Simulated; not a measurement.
## ZrS2: geometry relaxation (part 1 of 2)

The run: geometry relaxation of ZrS2 (slab, 6 atoms in the cell). Method and program: DFT PBE+D3(BJ), scalar-relativistic, plane waves, PAW, no spin polarisation.

The structure derives from an entry of the Crystallography Open Database. The input holds or restrains some coordinates. It belongs to a series of runs on one base structure; here: bilayer, upper layer shifted by (0.333, 0.667). Figures and captions count atoms from 1; the log counts them from 0 in places.

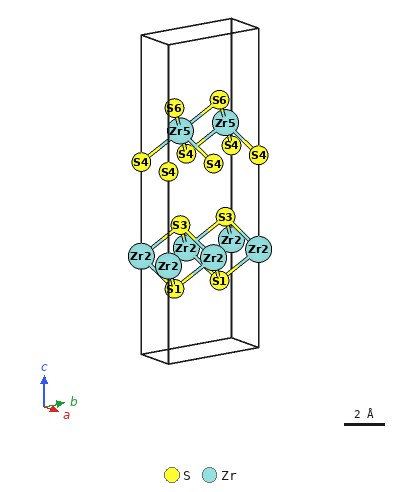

*The input geometry (ball-and-stick view of the 1 × 2 repeat of the cell, with the vacuum cut short, seen slightly off an axis; atoms are numbered from 1 in the order of the input). An atom can appear more than once, as a periodic image.*

## Input file
```yaml
crystal:
  lattice:
    - [3.6481572915, 0.0, 0.0]
    - [-1.8240786457, 3.1593968914, 0.0]
    - [0.0, 0.0, 44.2705330929]
  atoms:
    - { symbol: S, position: [0.6666666667, 0.3333333333, 0.3968245252] }
    - { symbol: Zr, position: [0.0, 0.0, 0.4297768421] }
    - { symbol: S, position: [0.3333333333, 0.6666666667, 0.462729159] }
    - { symbol: S, position: [0.0, 0.0, 0.537270841] }
    - { symbol: Zr, position: [0.3333333333, 0.6666666667, 0.5702231579] }
    - { symbol: S, position: [0.6666666667, 0.3333333333, 0.6031754748] }
  periodic: [true, true, false]
basis:
  ecutwfc: 420
kpoints:
  mp_grid: { grid: [12, 12, 1] }
  band_path:
    path:
      - [0, 0, 0]
      - [0.5, 0, 0]
      - [0.3333333333333, 0.3333333333333, 0]
      - [0, 0, 0]
    npoints: 8
hamiltonian:
  xc: pbe
  dispersion: d3bj
scf:
  occupations: { method: gaussian, width: 0.02 }
output:
  forces: true
  stress: true
  eigenvalues: true
  write_density: true
  write_potential: true
  elf: true
  volumetric_format: npy
relax:
  adjacent_minimum: "off"
  f_tol: 0.01
  max_steps: 50
  constraints: [{ sites: [0, 3], fix: xy }]
```

Launched with:
```bash
dft run input.yaml --threads 2 --pin off --max-ram 5120MiB --backend cpu --events-out ev --progress --plain --runs-dir out
```

## The program's output
```
Warning: crystal.symmetry: narrowed to the stabiliser of the relax constraints — unitary ops 12 → 6; lowered at sites 0, 2, 3, 5 (the operations that carried what is held of a site onto what its image site leaves free; the constrained walk keeps no symmetry that its constraints do not admit)
Warning: output.stress: scf.convergence.dr2_threshold = 1e-7 eV (the SCF's general default) is looser than the 6e-10 eV advised for a printed stress (1e-10 eV for each atom of the cell: 6). What an SCF threshold leaves in a stress goes as its square root, and in the free energy as the threshold itself, and one threshold admits the most on a small cell: of the crystals measured, under no hybrid functional and no lock of the moments, on runs that ended without the residual-converged pass, on stresses that held no estimate of that error, the worst erred by over 100 MPa in a component at 1e-7 eV an atom and by under 5 at 1e-10. Every solve of this run answers to scf.convergence.dr2_threshold, and the tensor of one is reported: a single SCF on the reported geometry and on this run's grids (its basis.xc_grid and basis.ecutrho_ratio typed), with scf.convergence.dr2_threshold at 6e-10 eV or tighter, prints it and tightens no other solve. Else set scf.convergence.dr2_threshold to 6e-10 eV or tighter. The threshold is an SCF's pass mark: one that does not reach it within its budget of iterations ends unconverged, or closes short of it on a stop that the run arms, and scf.convergence.dr2_threshold's page says what that costs each kind of run
Engine: dft, x86_64-unknown-linux-gnu
Pseudopotentials: kind: paw
Pseudopotential: S, paw, valence charge 6, recommended cutoff 420 eV (normal), S.paw
Pseudopotential: Zr, paw, valence charge 12, recommended cutoff 420 eV (normal), Zr.paw
Functional definition: PBE
  parameter kappa = 0.804
  parameter beta = 0.06672455060314922
  exchange = pbe_x(kappa = kappa, mu = beta*pi^2/3)
  correlation = pbe_c(beta = beta)
Crystal: 6 atoms, lattice volume = 510.261 Å³
Basis set: ecut = 420 eV, 9819 PW (Γ), exchange–correlation on 50×50×600 points (8 copies of the dense FFT grid, shifted against one another)
Bands: 30, of which v1, the nominal top of the filled ones, is band 24 counted from 1 (23 counted from 0)
Symmetry: 6 space group operations
k-points: 19 of 144 (time reversal used)
Non-local potential: S, projectors of the file, l = 0: 2, l = 1: 2, l = 2: 2
Non-local potential: Zr, projectors of the file, l = 0: 3, l = 1: 2, l = 2: 2, l = 3: 2
PAW form: soft (Blöchl's): semilocal exchange-correlation on the pseudo side does not see the compensation charge
PAW one-centre angular grid: S, 110 points (default); XC on 64 Gauss nodes
PAW one-centre angular grid: Zr, 590 points (default); XC on 64 Gauss nodes
Initial density: superposition of atomic densities (neutral atoms: chi_scale 0, normalization atom), corrected by the library's trained network
Initial wavefunctions: pseudopotential atomic-orbital guess
Functional: x = pbe(κ = 0.804, μ = 0.2195149727645171), c = pbe(β = 0.06672455060314922)
SCF iter   1: F=—  HF=-11986.978531 eV  |F-HF|=—  |Δ(HF+E_count)|=         —  Δρ=7.57e-4  dr2=1.04e-2  ethr=1.77e-3  ⟨swp⟩=12.1  Hψ=3857  notcnv=0
preconditioner: auto → Resta (q_TF=auto, 1.840 Å⁻¹)  ε∞=2.7  [insulator: Δε(μ)=0.991 eV  Ē_g=7.211 eV  σ=0.020 eV  W_gap=1.00  n_scr=24 (ndim 8)  ℏωp=9.3 eV  f_vac=0.711  D(μ)=0.00/eV (n_scr^D=0)  ε∞_Penn≈2.7  vacuum switching on, ρ_ref=3.8e-3 e/Å³]
SCF iter   2: F=—  HF=-11986.977159 eV  |F-HF|=—  |Δ(HF+E_count)|=   1.37e-3  Δρ=5.51e-4  dr2=7.04e-3  ethr=2.17e-5  ⟨swp⟩=3.9  Hψ=1526  notcnv=0  defer=37
SCF iter   3: F=—  HF=-11986.976617 eV  |F-HF|=—  |Δ(HF+E_count)|=   5.42e-4  Δρ=2.75e-4  dr2=5.45e-4  ethr=1.47e-5  ⟨swp⟩=2.1  Hψ=751  notcnv=0  defer=37
SCF iter   4: F=—  HF=-11986.977317 eV  |F-HF|=—  |Δ(HF+E_count)|=   7.00e-4  Δρ=8.16e-5  dr2=4.90e-5  ethr=1.13e-6  ⟨swp⟩=3.3  Hψ=1151  notcnv=0  defer=37
SCF iter   5: F=—  HF=-11986.977427 eV  |F-HF|=—  |Δ(HF+E_count)|=   1.11e-4  Δρ=2.76e-5  dr2=9.74e-6  ethr=1.02e-7  ⟨swp⟩=3.2  Hψ=1163  notcnv=0  defer=37
iter 6 did not close the SCF: its close was put off until two iterations running show no level that it waits for move by more than its bar (scf_convergence_deferred on its scf_iter line)
SCF iter   6: F=-11986.977425 eV  HF=-11986.977425 eV  |F-HF|=4.16e-8  |Δ(HF+E_count)|=   2.20e-6  Δρ=1.21e-5  dr2=1.73e-6  ethr=5.21e-9  ⟨swp⟩=24.3  Hψ=7169  notcnv=0
SCF iter   7: F=-11986.977426 eV  HF=-11986.977425 eV  |F-HF|=5.18e-7  |Δ(HF+E_count)|=   1.90e-7  Δρ=5.05e-6  dr2=1.33e-7  ethr=3.60e-9  ⟨swp⟩=12.4  Hψ=5627  notcnv=0
SCF 1 converged in 7 iterations: F = -11986.977426 eV  dr2 = 1.33e-7
  greatest PAW one-centre occupation: 0.995 electrons in one spin orbital (limit 2), on the Zr atom at site 1 (counted from 0), in its partial waves of l = 0
relax step   1: F+E_penalty+E_count = -11986.97742578 eV  Δ(F+E_penalty+E_count) = +0.000e0 eV  max|allowed force component| = 4.584e-2 eV/Å  Δτ_max = 0.0000 Å  (7 SCF iters, dr2 threshold 2.50e-6 eV, accepted)
Initial density: handed on by an earlier stage of this run
Initial wavefunctions: those handed on with the density
iter 1 solved again at ethr=8.47e-4 eV; its pass at ethr=3.10e-3 eV (dr2=4.07e-1 eV) is discarded
SCF iter   1: F=—  HF=-11987.035818 eV  |F-HF|=—  |Δ(HF+E_count)|=         —  Δρ=8.03e-3  dr2=4.10e-1  ethr=8.47e-4  ⟨swp⟩=1.2  Hψ=3257  notcnv=0  defer=6
preconditioner: auto → Resta (q_TF=auto, 1.840 Å⁻¹)  ε∞=2.7  [insulator: Δε(μ)=0.935 eV  Ē_g=7.237 eV  σ=0.020 eV  W_gap=1.00  n_scr=24 (ndim 8)  ℏωp=9.3 eV  f_vac=0.722  D(μ)=0.00/eV (n_scr^D=0)  ε∞_Penn≈2.7  vacuum switching on, ρ_ref=3.8e-3 e/Å³]
SCF iter   2: F=—  HF=-11987.019422 eV  |F-HF|=—  |Δ(HF+E_count)|=   1.64e-2  Δρ=3.92e-3  dr2=2.87e-1  ethr=8.47e-4  ⟨swp⟩=3.2  Hψ=1001  notcnv=0  defer=6
SCF iter   3: F=—  HF=-11986.995138 eV  |F-HF|=—  |Δ(HF+E_count)|=   2.43e-2  Δρ=3.04e-3  dr2=5.81e-2  ethr=5.97e-4  ⟨swp⟩=2.7  Hψ=970  notcnv=0  defer=25
SCF iter   4: F=—  HF=-11986.994185 eV  |F-HF|=—  |Δ(HF+E_count)|=   9.53e-4  Δρ=1.30e-3  dr2=1.33e-2  ethr=1.21e-4  ⟨swp⟩=2.5  Hψ=911  notcnv=0  defer=36
SCF iter   5: F=—  HF=-11986.994032 eV  |F-HF|=—  |Δ(HF+E_count)|=   1.53e-4  Δρ=2.60e-4  dr2=3.65e-4  ethr=2.77e-5  ⟨swp⟩=3.2  Hψ=1122  notcnv=0  defer=36
SCF iter   6: F=—  HF=-11986.994055 eV  |F-HF|=—  |Δ(HF+E_count)|=   2.37e-5  Δρ=7.36e-5  dr2=4.27e-5  ethr=7.60e-7  ⟨swp⟩=3.1  Hψ=1097  notcnv=0  defer=36
SCF iter   7: F=—  HF=-11986.994038 eV  |F-HF|=—  |Δ(HF+E_count)|=   1.70e-5  Δρ=2.46e-5  dr2=2.01e-6  ethr=8.89e-8  ⟨swp⟩=3.3  Hψ=1226  notcnv=0  defer=36
SCF iter   8: F=—  HF=-11986.994039 eV  |F-HF|=—  |Δ(HF+E_count)|=   1.08e-6  Δρ=5.72e-6  dr2=1.57e-7  ethr=4.20e-9  ⟨swp⟩=3.4  Hψ=1228  notcnv=0  defer=36
SCF iter   9: F=-11986.994040 eV  HF=-11986.994040 eV  |F-HF|=1.02e-8  |Δ(HF+E_count)|=   1.50e-7  Δρ=1.50e-6  dr2=2.69e-8  ethr=2.74e-10  ⟨swp⟩=22.7  Hψ=6237  notcnv=0
SCF 2 converged in 9 iterations: F = -11986.994040 eV  dr2 = 2.69e-8
  greatest PAW one-centre occupation: 0.995 electrons in one spin orbital (limit 2), on the Zr atom at site 4 (counted from 0), in its partial waves of l = 0
relax step   2: F+E_penalty+E_count = -11986.99403957 eV  Δ(F+E_penalty+E_count) = -1.661e-2 eV  max|allowed force component| = 9.632e-2 eV/Å  Δτ_max = 0.1930 Å  (9 SCF iters, dr2 threshold 1.31e-7 eV, accepted)
SCF iter   1: F=—  HF=-11986.994834 eV  |F-HF|=—  |Δ(HF+E_count)|=         —  Δρ=5.22e-4  dr2=3.95e-3  ethr=4.36e-5  ⟨swp⟩=3.8  Hψ=1390  notcnv=0  defer=37
preconditioner: auto → Resta (q_TF=auto, 1.840 Å⁻¹)  ε∞=2.7  [insulator: Δε(μ)=0.949 eV  Ē_g=7.234 eV  σ=0.020 eV  W_gap=1.00  n_scr=24 (ndim 8)  ℏωp=9.3 eV  f_vac=0.719  D(μ)=0.00/eV (n_scr^D=0)  ε∞_Penn≈2.7  vacuum switching on, ρ_ref=3.8e-3 e/Å³]
SCF iter   2: F=—  HF=-11986.994184 eV  |F-HF|=—  |Δ(HF+E_count)|=   6.50e-4  Δρ=2.59e-4  dr2=8.64e-4  ethr=8.23e-6  ⟨swp⟩=3.1  Hψ=1245  notcnv=0  defer=37
SCF iter   3: F=—  HF=-11986.994066 eV  |F-HF|=—  |Δ(HF+E_count)|=   1.18e-4  Δρ=1.47e-4  dr2=1.51e-4  ethr=1.80e-6  ⟨swp⟩=2.6  Hψ=899  notcnv=0  defer=37
SCF iter   4: F=—  HF=-11986.994053 eV  |F-HF|=—  |Δ(HF+E_count)|=   1.26e-5  Δρ=6.94e-5  dr2=1.04e-4  ethr=3.14e-7  ⟨swp⟩=2.7  Hψ=973  notcnv=0  defer=37
SCF iter   5: F=—  HF=-11986.994042 eV  |F-HF|=—  |Δ(HF+E_count)|=   1.09e-5  Δρ=2.25e-5  dr2=2.08e-6  ethr=2.17e-7  ⟨swp⟩=2.5  Hψ=822  notcnv=0  defer=37
SCF iter   6: F=-11986.994044 eV  HF=-11986.994044 eV  |F-HF|=1.13e-7  |Δ(HF+E_count)|=   1.30e-6  Δρ=7.23e-6  dr2=2.96e-7  ethr=1.21e-9  ⟨swp⟩=23.6  Hψ=6985  notcnv=0
SCF 3 converged in 6 iterations: F = -11986.994044 eV  dr2 = 2.96e-7
relax step   3: F+E_penalty+E_count = -11986.99404359 eV  Δ(F+E_penalty+E_count) = -4.019e-6 eV  max|allowed force component| = 9.679e-2 eV/Å  Δτ_max = 0.0216 Å  (6 SCF iters, dr2 threshold 5.80e-7 eV, accepted)
SCF iter   1: F=—  HF=-11986.997371 eV  |F-HF|=—  |Δ(HF+E_count)|=         —  Δρ=1.33e-3  dr2=1.25e-2  ethr=4.18e-4  ⟨swp⟩=3.2  Hψ=1301  notcnv=0  defer=37
preconditioner: auto → Resta (q_TF=auto, 1.840 Å⁻¹)  ε∞=2.7  [insulator: Δε(μ)=0.951 eV  Ē_g=7.236 eV  σ=0.020 eV  W_gap=1.00  n_scr=24 (ndim 8)  ℏωp=9.3 eV  f_vac=0.717  D(μ)=0.00/eV (n_scr^D=0)  ε∞_Penn≈2.7  vacuum switching on, ρ_ref=3.8e-3 e/Å³]
SCF iter   2: F=—  HF=-11986.996337 eV  |F-HF|=—  |Δ(HF+E_count)|=   1.03e-3  Δρ=6.43e-4  dr2=7.87e-3  ethr=2.61e-5  ⟨swp⟩=3.7  Hψ=1400  notcnv=0  defer=37
SCF iter   3: F=—  HF=-11986.995674 eV  |F-HF|=—  |Δ(HF+E_count)|=   6.62e-4  Δρ=4.96e-4  dr2=1.41e-3  ethr=1.64e-5  ⟨swp⟩=2.1  Hψ=778  notcnv=0  defer=37
SCF iter   4: F=—  HF=-11986.995667 eV  |F-HF|=—  |Δ(HF+E_count)|=   7.02e-6  Δρ=2.01e-4  dr2=3.06e-4  ethr=2.94e-6  ⟨swp⟩=3.2  Hψ=1031  notcnv=0  defer=37
SCF iter   5: F=—  HF=-11986.995640 eV  |F-HF|=—  |Δ(HF+E_count)|=   2.69e-5  Δρ=6.07e-5  dr2=1.47e-5  ethr=6.37e-7  ⟨swp⟩=2.7  Hψ=991  notcnv=0  defer=37
SCF iter   6: F=-11986.995643 eV  HF=-11986.995644 eV  |F-HF|=1.08e-6  |Δ(HF+E_count)|=   3.21e-6  Δρ=1.43e-5  dr2=1.56e-6  ethr=1.95e-8  ⟨swp⟩=24.8  Hψ=7516  notcnv=0
SCF 4 converged in 6 iterations: F = -11986.995643 eV  dr2 = 1.56e-6
  Residual-converged pass: ⟨swp⟩=1.1  Hψ=647  notcnv=0  max |occ|·‖R‖ = 7.1e-9 eV (tolerance 1.0e-8 eV)  dr2=1.56e-6  dr2_onsite=5.88e-8  max |Δocc| = 4.3e-252
relax step   4: F+E_penalty+E_count = -11986.99564257 eV  Δ(F+E_penalty+E_count) = -1.599e-3 eV  max|allowed force component| = 7.349e-3 eV/Å  Δτ_max = 0.0388 Å  (6 SCF iters, dr2 threshold 9.37e-6 eV, accepted)
iter 1 solved again at ethr=3.24e-9 eV; its pass at ethr=3.10e-3 eV (dr2=1.55e-6 eV) is discarded
SCF iter   1: F=—  HF=-11986.995546 eV  |F-HF|=—  |Δ(HF+E_count)|=         —  Δρ=1.43e-5  dr2=1.55e-6  ethr=3.24e-9  ⟨swp⟩=1.0  Hψ=1596  notcnv=0
preconditioner: auto → Resta (q_TF=auto, 1.840 Å⁻¹)  ε∞=2.7  [insulator: Δε(μ)=0.943 eV  Ē_g=7.226 eV  σ=0.020 eV  W_gap=1.00  n_scr=24 (ndim 8)  ℏωp=9.3 eV  f_vac=0.718  D(μ)=0.00/eV (n_scr^D=0)  ε∞_Penn≈2.7  vacuum switching on, ρ_ref=3.8e-3 e/Å³]
SCF iter   2: F=—  HF=-11986.995643 eV  |F-HF|=—  |Δ(HF+E_count)|=   9.73e-5  Δρ=7.02e-6  dr2=6.27e-7  ethr=3.24e-9  ⟨swp⟩=2.0  Hψ=951  notcnv=0
SCF iter   3: F=—  HF=-11986.995643 eV  |F-HF|=—  |Δ(HF+E_count)|=   6.41e-9  Δρ=3.62e-6  dr2=3.25e-7  ethr=1.31e-9  ⟨swp⟩=3.1  Hψ=947  notcnv=0
SCF iter   4: F=-11986.995643 eV  HF=-11986.995643 eV  |F-HF|=5.50e-9  |Δ(HF+E_count)|=   9.21e-9  Δρ=1.57e-6  dr2=1.37e-8  ethr=2.08e-10  ⟨swp⟩=13.3  Hψ=5985  notcnv=0
SCF 5 converged in 4 iterations: F = -11986.995643 eV  dr2 = 1.37e-8
relax step   5: F+E_penalty+E_count = -11986.99564344 eV  Δ(F+E_penalty+E_count) = -8.714e-7 eV  max|allowed force component| = 7.618e-3 eV/Å  Δτ_max = 0.0000 Å  (4 SCF iters, accepted)
SCF iter   1: F=—  HF=-11986.995907 eV  |F-HF|=—  |Δ(HF+E_count)|=         —  Δρ=4.92e-4  dr2=1.47e-3  ethr=3.58e-5  ⟨swp⟩=3.5  Hψ=1358  notcnv=0  defer=37
preconditioner: auto → Resta (q_TF=auto, 1.840 Å⁻¹)  ε∞=2.7  [insulator: Δε(μ)=0.939 eV  Ē_g=7.227 eV  σ=0.020 eV  W_gap=1.00  n_scr=24 (ndim 8)  ℏωp=9.3 eV  f_vac=0.718  D(μ)=0.00/eV (n_scr^D=0)  ε∞_Penn≈2.7  vacuum switching on, ρ_ref=3.8e-3 e/Å³]
SCF iter   2: F=—  HF=-11986.995787 eV  |F-HF|=—  |Δ(HF+E_count)|=   1.21e-4  Δρ=2.36e-4  dr2=9.69e-4  ethr=3.06e-6  ⟨swp⟩=3.4  Hψ=1212  notcnv=0  defer=37
SCF iter   3: F=—  HF=-11986.995711 eV  |F-HF|=—  |Δ(HF+E_count)|=   7.57e-5  Δρ=1.86e-4  dr2=2.27e-4  ethr=2.02e-6  ⟨swp⟩=2.3  Hψ=750  notcnv=0  defer=37
SCF iter   4: F=—  HF=-11986.995701 eV  |F-HF|=—  |Δ(HF+E_count)|=   1.00e-5  Δρ=8.19e-5  dr2=4.53e-5  ethr=4.72e-7  ⟨swp⟩=2.4  Hψ=913  notcnv=0  defer=37
SCF iter   5: F=—  HF=-11986.995753 eV  |F-HF|=—  |Δ(HF+E_count)|=   5.23e-5  Δρ=2.02e-5  dr2=2.92e-6  ethr=9.43e-8  ⟨swp⟩=3.0  Hψ=1049  notcnv=0  defer=37
SCF iter   6: F=-11986.995753 eV  HF=-11986.995753 eV  |F-HF|=2.37e-8  |Δ(HF+E_count)|=   2.74e-8  Δρ=4.42e-6  dr2=7.78e-8  ethr=2.08e-10  ⟨swp⟩=20.2  Hψ=6948  notcnv=0
SCF 6 converged in 6 iterations: F = -11986.995753 eV  dr2 = 7.78e-8
relax step   6: F+E_penalty+E_count = -11986.99575320 eV  Δ(F+E_penalty+E_count) = -1.098e-4 eV  max|allowed force component| = 2.825e-3 eV/Å  Δτ_max = 0.0119 Å  (6 SCF iters, accepted)
```

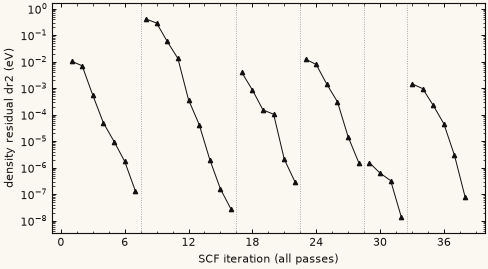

*Convergence of the self-consistent field: density residual dr2 against the SCF iteration. The dotted lines part the SCF passes of the relaxation: geometry steps, rejected trials and re-solves on a re-selected basis.*

The 6 passes take 4 to 9 iterations each, 38 in all.

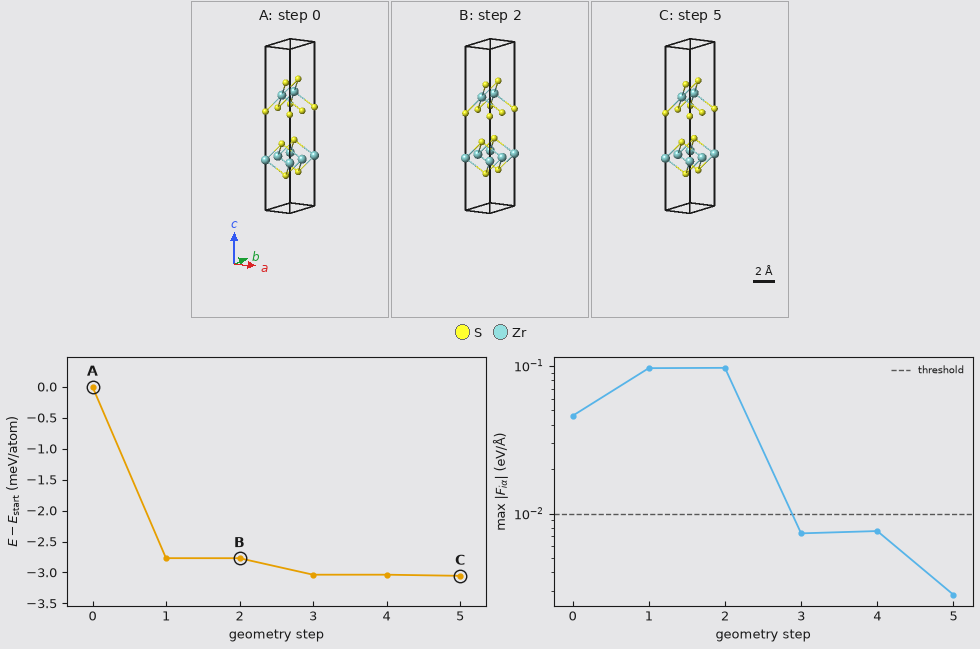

*Frames of the restrained relaxation (ball-and-stick view of the 1 × 2 repeat of the cell, with the vacuum cut short, seen slightly off an axis) above the curves, on which the letters mark them (the first geometry is step 0 here and step 1 in the log).*

Cost: the PBE+D3(BJ) relaxation behind this (6 atoms in its input) took 97 s (wall time) on 2 threads of Intel Xeon Platinum 8259CL (Skylake/Cascade Lake), with a peak memory of 0.83 GiB. The host was shared, so the time is rough. The program was a development build.
